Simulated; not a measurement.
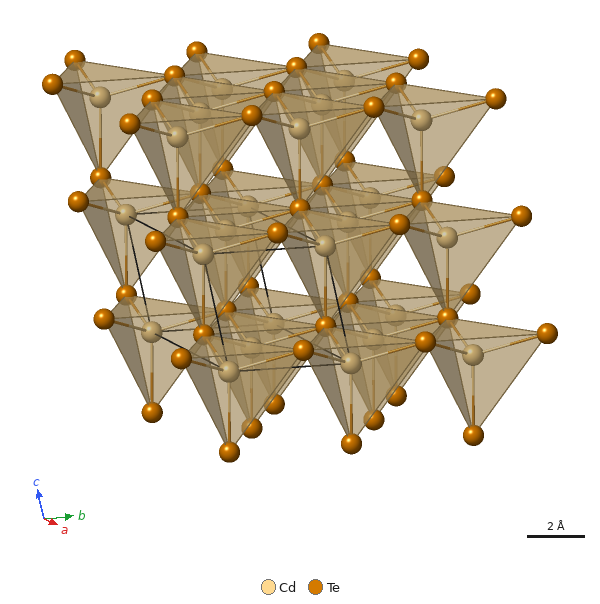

Fig. 1: The input geometry (polyhedral view of the cell 2 times as large as that of the calculation, set on its symmetry axes, repeated 1 × 2 × 2, seen slightly off an axis; polyhedra are completed across the faces of the cell).

## Single-point calculation, with input and output: CdTe

CdTe (2 atoms in the cell), computed with DFT, PBEsol, plane waves, PAW, no spin polarisation.

The structure derives from an entry of the Crystallography Open Database. Some settings of this run were made unusual or wrong on purpose.

The program's output:
```
Warning: crystal.symmetry: narrowed to the stabiliser of the k-point mesh — unitary ops 2 → 1; excluded 1 operation that carries a point of the 8×7×9 mesh (shift [0, 0, 0]) off the mesh (the run samples exactly the mesh kpoints.mp_grid names, as under crystal.symmetry.detect: false, and its converged state has the mesh's symmetry, not the crystal's; ε∞, the Born charges and the force constants of a linear response (`dielectric:` by the response, `phonons.method: dfpt`) are averaged over those of the crystal's operations that the state keeps within a tolerance, where `mesh_tensors`, `unaveraged_element` or `gamma_mean_max_change_ev_ang2` stands beside them; a row that `dielectric.field_direction` solves alone is averaged likewise, with nothing beside; a Γ-centred mesh of equal divisions is mapped onto itself by every operation and keeps the whole group, as does a half-shifted one under kpoints.further_shifts: images)
Engine: dft, x86_64-unknown-linux-gnu
Pseudopotentials: kind: paw
Pseudopotential: Cd, paw, valence charge 20, recommended cutoff 420 eV (normal), Cd.paw
Pseudopotential: Te, paw, valence charge 16, recommended cutoff 420 eV (normal), Te.paw
Functional definition: PBEsol
  exchange = pbesol_x
  correlation = pbesol_c
Crystal: 2 atoms, lattice volume = 68.319 Å³
Basis set: ecut = 420 eV, 1363 PW (Γ), exchange–correlation on 64×64×64 points (8 copies of the dense FFT grid, shifted against one another)
Bands: 22, of which v1, the nominal top of the filled ones, is band 18 counted from 1 (17 counted from 0)
Symmetry: 1 space group operations
k-points: 253 of 504 (time reversal used)
Non-local potential: Cd, projectors of the file, l = 0: 3, l = 1: 2, l = 2: 2, l = 3: 1
Non-local potential: Te, projectors of the file, l = 0: 2, l = 1: 2, l = 2: 2, l = 3: 2
PAW form: soft (Blöchl's): semilocal exchange-correlation on the pseudo side does not see the compensation charge
PAW frozen core: Cd, regenerated for the run's functional, and the local potential with it (the file was generated under x = pbe(κ = 0.804, μ = 0.2195149727645171), c = pbe(β = 0.06672455060314922))
PAW frozen core: Te, regenerated for the run's functional, and the local potential with it (the file was generated under x = pbe(κ = 0.804, μ = 0.2195149727645171), c = pbe(β = 0.06672455060314922))
PAW one-centre angular grid: Cd, 590 points (default); XC on 64 Gauss nodes
PAW one-centre angular grid: Te, 590 points (default); XC on 64 Gauss nodes
Initial density: superposition of atomic densities (neutral atoms: chi_scale 0, normalization atom), corrected by the library's trained network
Initial wavefunctions: pseudopotential atomic-orbital guess
Functional: x = pbesol(κ = 0.804, μ = 0.12345679012345678), c = pbesol(β = 0.046)
SCF iter   1: F=—  HF=-15086.330365 eV  |F-HF|=—  |Δ(HF+E_count)|=         —  Δρ=3.88e-3  dr2=1.35e-2  ethr=1.77e-3  ⟨swp⟩=6.0  Hψ=26457  notcnv=0
preconditioner: auto → none  [insulator: Δε(μ)=0.564 eV  Ē_g=11.279 eV  σ=0.050 eV  W_gap=1.00  n_scr=14 (ndim 8)  ℏωp=19.1 eV  f_vac=0.191  D(μ)=0.00/eV (n_scr^D=0)  ε∞_Penn≈3.9]
SCF iter   2: F=—  HF=-15086.326052 eV  |F-HF|=—  |Δ(HF+E_count)|=   4.31e-3  Δρ=9.03e-4  dr2=3.09e-4  ethr=3.76e-5  ⟨swp⟩=2.0  Hψ=10887  notcnv=0
SCF iter   3: F=—  HF=-15086.326265 eV  |F-HF|=—  |Δ(HF+E_count)|=   2.12e-4  Δρ=4.24e-4  dr2=7.69e-5  ethr=8.58e-7  ⟨swp⟩=2.9  Hψ=7950  notcnv=0
SCF iter   4: F=—  HF=-15086.326332 eV  |F-HF|=—  |Δ(HF+E_count)|=   6.73e-5  Δρ=1.78e-4  dr2=2.47e-5  ethr=2.14e-7  ⟨swp⟩=2.4  Hψ=9085  notcnv=0
SCF iter   5: F=—  HF=-15086.326324 eV  |F-HF|=—  |Δ(HF+E_count)|=   7.98e-6  Δρ=2.64e-5  dr2=2.44e-7  ethr=6.85e-8  ⟨swp⟩=2.0  Hψ=7646  notcnv=0
SCF iter   6: F=-15086.326324 eV  HF=-15086.326324 eV  |F-HF|=8.46e-8  |Δ(HF+E_count)|=   2.56e-7  Δρ=1.22e-5  dr2=8.00e-8  ethr=2.78e-10  ⟨swp⟩=7.0  Hψ=26603  notcnv=0
SCF 1 converged in 6 iterations: F = -15086.326324 eV  dr2 = 8.00e-8
  greatest PAW one-centre occupation: 1.000 electrons in one spin orbital (limit 2), on the Cd atom at site 0 (counted from 0), in its partial waves of l = 0
SCF converged after 6 iterations
Free energy (F): -15086.326324 eV
Harris-Foulkes:  -15086.326324 eV  (|F-HF|=8.46e-8)
Internal energy: -15086.326324 eV  (E = F + TS)
E sigma→0 (E₀):  -15086.326324 eV
Fermi energy:    7.623436 eV
--- Per-component energies (eV) ---
  E_band       = -795.348185
  E_kinetic    = 685.770315
  E_local      = -5433.101385  (includes V_loc(G=0)·N_el)
  E_nonlocal   = -271.209435
  E_hartree    = 2734.318713
  E_xc         = -298.603221
  E_vxc        = -324.940091  (∫ρ·V_xc dr)
  E_paw        = -8598.908094  (= ΣΔE_a)
  E_vpaw       = -920.489369  (= ΣTr[D̂ρ^β])
  E_aug_tail   = -0.000157  (compensation charges beyond the density's cutoff)
  E_ewald      = -3905.309836
  E_core_change = 0.716775  (= ΣΔE_core)
  E_smearing   = -0.000000  (= −TS)
  E_closure    = 0.000000  (closes the sum)
  Σ components = -15086.326324   (vs F -15086.326324, Δ=0.00e0)
--- Forces (eV/Å), atoms counted from 1 ---
  atom   1  Cd     0.27353434     0.27388101     0.05617744
  atom   2  Te    -0.27348258    -0.27382769    -0.05617082
  max |Σ_I F_I| component: 5.33e-5 eV/Å
--- Stress (GPa, compression-positive) ---
        0.093755       0.144540       0.845513
        0.144540       0.089087       0.840586
        0.845513       0.840586       0.156471
  P = ⅓ Tr σ = 0.1131 GPa (1.131 kbar)
--- Band table (eV; the first three rows and the last of 253) ---
  k-point 0: bands = ["-94.7175", "-55.8133", "-55.8095", "-55.8083", "-28.7202", "-28.7149", "-28.7035", "-28.6963", "-28.6951", "-3.9361", "-1.0136", "-0.9781", "-0.9367", "-0.7142", "-0.7124", "7.1861", "7.2707", "7.3262", "7.9207", "11.7927", "11.8308", "11.9105"]
  k-point 1: bands = ["-94.7175", "-55.8133", "-55.8095", "-55.8083", "-28.7201", "-28.7149", "-28.7035", "-28.6963", "-28.6950", "-3.8909", "-1.0053", "-0.9716", "-0.9022", "-0.7145", "-0.7120", "6.2532", "7.0854", "7.1719", "8.7109", "11.7411", "11.9775", "12.0786"]
  k-point 2: bands = ["-94.7175", "-55.8133", "-55.8095", "-55.8083", "-28.7201", "-28.7149", "-28.7034", "-28.6963", "-28.6949", "-3.7757", "-0.9855", "-0.9567", "-0.7893", "-0.7133", "-0.7093", "4.9289", "6.8439", "6.9473", "9.0907", "12.2346", "12.2514", "12.4004"]
  k-point 252: bands = ["-94.7175", "-55.8134", "-55.8095", "-55.8083", "-28.7202", "-28.7145", "-28.7036", "-28.6962", "-28.6946", "-3.4094", "-0.8391", "-0.8238", "-0.7891", "-0.6889", "-0.2181", "2.9727", "5.2093", "5.3647", "10.0922", "10.3437", "15.0291", "15.3846"]
```

The run was set up as follows.

Input:
```yaml
crystal:
  lattice:
    - [0.0, 3.244671527, 3.244671527]
    - [3.244671527, 0.0, 3.244671527]
    - [3.244671527, 3.244671527, 0.0]
  atoms:
    - { symbol: Cd, position: [0.0, 0.0, 0.0] }
    - { symbol: Te, position: [0.75, 0.75, 0.7690687541] }
basis:
  ecutwfc: 420
kpoints:
  mp_grid: { grid: [8, 7, 9] }
hamiltonian:
  xc: pbesol
scf:
  occupations: { method: gaussian, width: 0.05 }
  max_iter: 60
output:
  forces: true
  eigenvalues: true
  stress: true
```

Launched with:
```bash
dft run input.yaml --threads 1 --pin off --max-ram 2560MiB --backend cpu --events-out ev --progress --plain --runs-dir out
```

Outcome:

- outcome: converged
- space group (tolerance 0.01 Å): Cm (8)
- electrons treated: 36
- free energy: −15086.3263 eV
- Fermi energy: 7.623 eV
- gap on the k-point mesh: 0.59 eV
- pressure: 0.11 GPa
- largest force (length of the vector): 0.391 eV/Å
- hardware: 1 thread of AMD EPYC (Zen 5), 32 GiB of memory available, shared host
- wall time: 8.6 s
- peak memory: 0.68 GiB

The input was spoiled on purpose: a mesh that breaks the symmetry (`kpoints.mp_grid.grid`). It hardly changed the energy here: the run converged to that of the sound run within 1 meV per atom. Warnings of the run: the k-point mesh lowers the symmetry that the run can use.
